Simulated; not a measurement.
System: CsCl-type TlBr, space group Pm-3m (No. 221), 2 atoms in the cell, relaxed with r2SCAN+rVV10; cubic a = 3.946 Å. Starting point: PBE, built-in PAW set, no spin polarisation, no spin-orbit coupling, 4×4×4 k mesh, 420 eV cutoff, fixed occupations. Many-body step: G0W0 with empty bands 99, screening cutoff 80 eV and frequency treatment contour deformation.

In PBE the smallest gap over these k points is 1.78 eV, with direct gaps of 1.78 eV at X, 4.07 eV at R and 5.69 eV at M.

Question: What does G0W0 give?

Answer: Over the k points that were corrected, the smallest gap goes from 1.78 eV in PBE (direct at X) to 2.61 eV in G0W0 (direct at X), a change of +0.83 eV (+47 %). Counted from the valence top, the lowest empty level moves by +0.83 eV at X, +0.80 eV at R and +1.07 eV at M; over the 4 points that were corrected the shifts run from +0.80 to +1.07 eV: a spread of 0.27 eV on a mean of 0.91 eV, so one scissor shift describes this level only roughly. The top filled level also moves against the valence top, by −0.18 eV at R. Down to 3.1 eV under the top, the filled levels drop by about 0.06 eV more for each eV of depth, so the valence band is stretched by about 6 %.

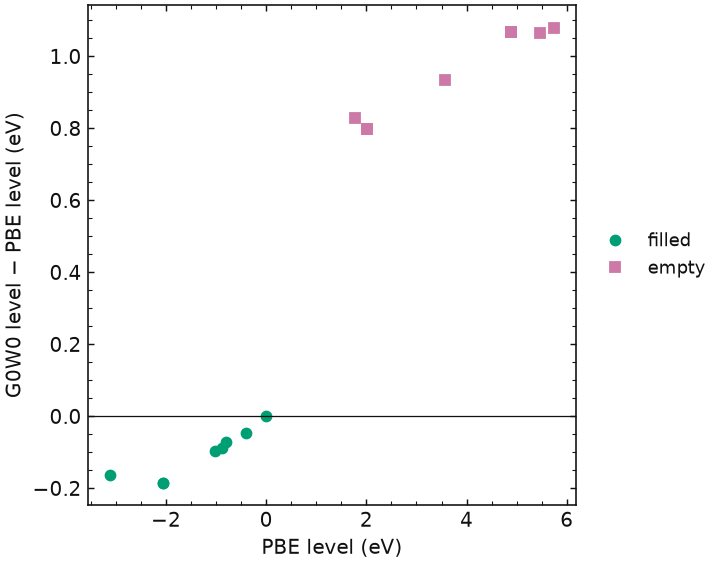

Change of each level from PBE to G0W0 against its PBE energy, both sets counted from their own valence top.

```
k point  PBE direct gap (eV)  G0W0 direct gap (eV)
      X                 1.78                  2.61
      R                 4.07                  5.06
      M                 5.69                  6.83
```

Spin-orbit coupling is left out, which matters for Tl and Br. The k mesh is thin for GW. Bands, cutoffs and mesh are finite, so these values aren't at the basis limit.

Timing: the run behind this (2 atoms in its input) took 6.7 s of wall time on 2 threads of Arm Neoverse V1, with a peak memory of 0.31 GiB. Command: `dft run input.yaml --threads 2 --pin off --max-ram 3686MiB --backend cpu --events-out ev --progress --plain --runs-dir out`. The host was shared with other jobs. The program was a development build.
